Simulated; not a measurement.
# Calculations on In₂₃CoP₂₄

### Relaxation

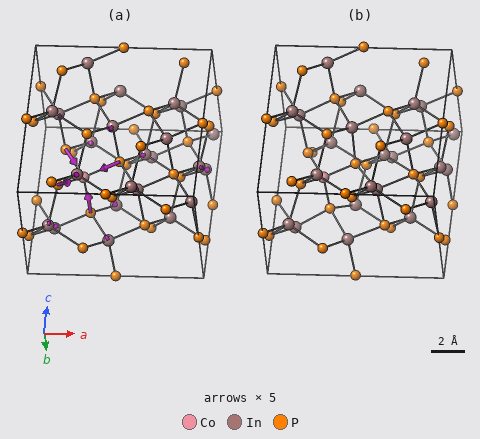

The structure of a defect cell of composition In$_{23}$CoP$_{24}$ before (left) and after (right) a relaxation, at one scale. The purple arrows give the displacements, 5 times their true length.

Style: ball-and-stick. Shown: the cell of the calculation (origin shifted), from a free direction.

Case: Co on a In site (b), charge +0, atoms relaxed at the host's cell.

These are results of DFT PBE, scalar-relativistic, plane waves, PAW, not measurements. Set-up: plane-wave cutoff 420 eV; k-point mesh 2 × 2 × 2; occupations gaussian; smearing width 0.01 eV; mesh shifted by (0.5, 0.5, 0.5); collinear spin; atoms relaxed in a fixed cell; force threshold 0.025 eV/Å; at most 45 steps.

### What changed between the two?

The largest moves, 0.31 Å, are those of P atoms. By element the largest moves are P 0.31 Å, In 0.09 Å. Co stays in place. The cell stays as it was. Near-neighbour distances that change, for instance: Co–P 2.578 → 2.272 Å, Co–P 2.587 → 2.304 Å, In–P 2.578 → 2.630 Å, In–P 2.587 → 2.619 Å. Among the angles between lasting bonds that change: P–In–P 109.6° → 116.7°, P–In–P 109.3° → 115.7°, In–P–In 109.3° → 103.1°. The energy falls by 0.932 eV per cell of the calculation in 4 geometry steps. Largest force component: 1.3 eV/Å at the start, 0.0084 eV/Å at the end. The run took 6.8 min on 4 threads of Intel(R) Xeon(R) Platinum 8259CL CPU @ 2.50GHz (Skylake/Cascade Lake) (shared host), peak memory 6 GiB.

### Relaxation

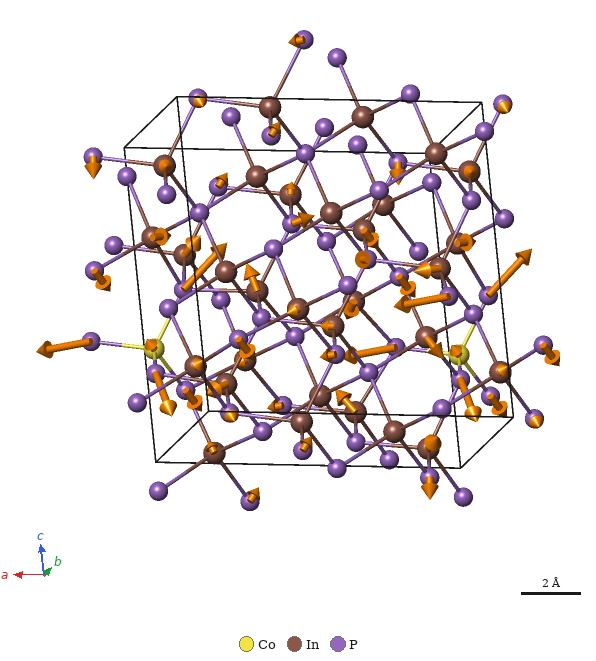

This is a relaxation of a defect cell of composition In23CoP24 (cell charge −1). The starting structure is drawn; orange arrows show the displacements, magnified 50 times.

A ball-and-stick model of the cell of the calculation, seen from a free direction.

Case: Co on a In site (b), charge -1, atoms relaxed at the host's cell.

All numbers below come from an electronic-structure code, DFT PBE, scalar-relativistic, plane waves, PAW. (plane-wave cutoff 420 eV; k-point mesh 2 × 2 × 2; occupations gaussian; smearing width 0.01 eV; mesh shifted by (0.5, 0.5, 0.5); collinear spin; atoms relaxed in a fixed cell; force threshold 0.025 eV/Å; at most 45 steps)

Question: Which element moves most?

Answer: Phosphorus: up to 0.046 Å, against 0.023 Å for indium.

Question: What happened in the run?

Answer: The largest moves, 0.046 Å, are those of P atoms. By element the largest moves are P 0.046 Å, In 0.023 Å, Co 0.011 Å. The cell doesn't change. Among the contacts that change: Co–P 2.272 → 2.311 Å, Co–P 2.304 → 2.339 Å, In–P 2.630 → 2.597 Å, In–P 2.612 → 2.592 Å. After 3 geometry steps the energy has fallen by 46.1 meV per cell of the calculation. The largest force component goes from 0.39 to 0.015 eV/Å.

Limits of the set-up: the cell is charged, on a uniform background, and energies carry no finite-size correction.

### Defect

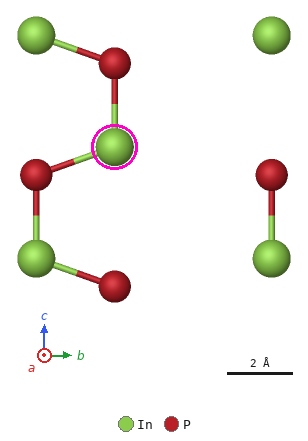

Perfect InP. Style: ball-and-stick. Shown: the atoms within 6.0 Å of one point, in a slice 3.4 Å thick across the line of sight, along the a axis.

Theory: DFT PBE, scalar-relativistic, plane waves, PAW. Set-up: plane-wave cutoff 420 eV; k-point mesh 2 × 2 × 2; occupations gaussian; smearing width 0.01 eV; mesh shifted by (0.5, 0.5, 0.5); collinear spin. The cell is small and the k-mesh coarse, so the numbers are rough. A uniform background neutralises the charged cell. The axes drawn are those of the host's conventional cell.

An indium atom is replaced by cobalt at the ringed place, in charge state +1. The supercell has 48 sites, and the atoms are relaxed at the host's cell.

**How do the neighbours respond?**

In the host the In atom has 4 P at 2.58 to 2.59 Å; the Co atom ends with 4 P at 2.23 to 2.25 Å. Of the host's atoms, a phosphorus atom moves furthest from its site, by 0.35 Å. The cell's net moment is 1.00 μB.

The relaxed defect, seen from the same direction:

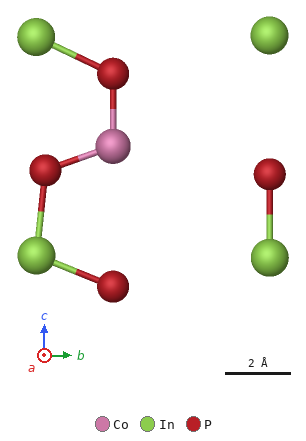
